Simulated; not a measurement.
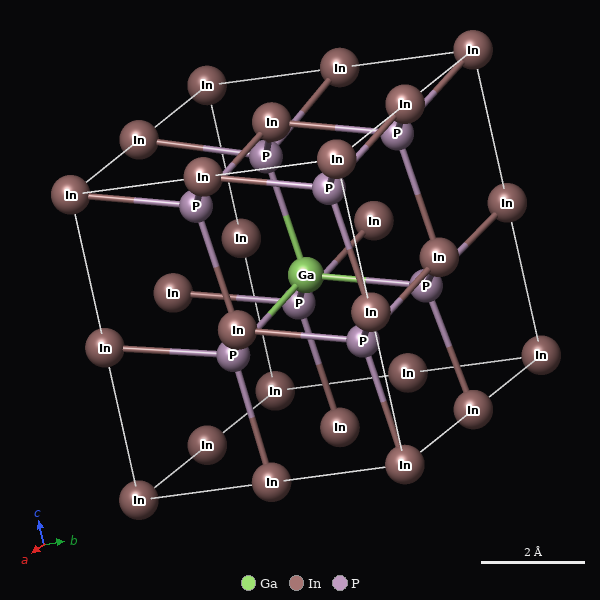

Ball-and-stick representation of a periodic structure, projected slightly off an axis. Thin lines show the supercell, with boundary atoms drawn in all their periodic places. The host is InP, in a cell of 16 sites, and the cell carries a charge of +1.

Which defect is modelled here, and what are its neighbours?

Gallium on an indium site (a substitutional impurity). It is bonded to four P in a tetrahedral arrangement at about 2.5 Å.

The numbers come from DFT PBE, scalar-relativistic, plane waves, PAW, using a cutoff energy of 420 eV, the zone sampled with 3×3×3 points, Gaussian smearing of 0.02 eV, collinear spins.

Does the defective cell carry a moment?

Yes, a net moment of 0.4 μB per cell in this solution, though bands are partly filled on the k-mesh, so it needn't be a moment of the defect.

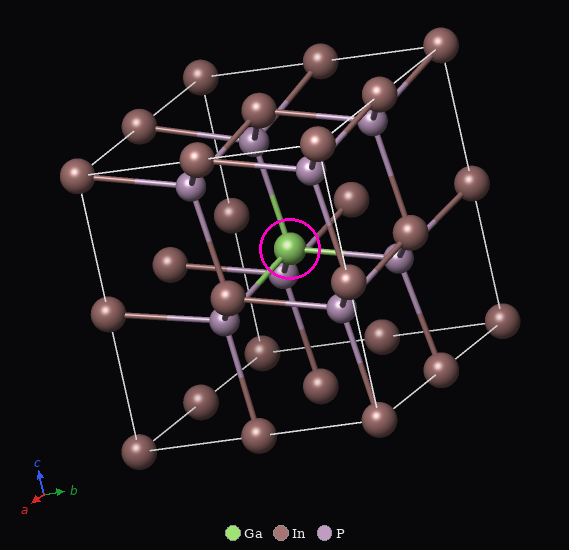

The same cell with a ring at the defect's site.

The atoms were relaxed in the host's cell with the program, DFT PBE, scalar-relativistic, plane waves, PAW.

Timing: a run of the PBE relaxation behind this (16 atoms in its input) needed 65 s (wall time) on 4 threads of Arm Neoverse N1, with a peak memory of 1.2 GiB. The machine was shared, so the time is rough. The program was a development build.
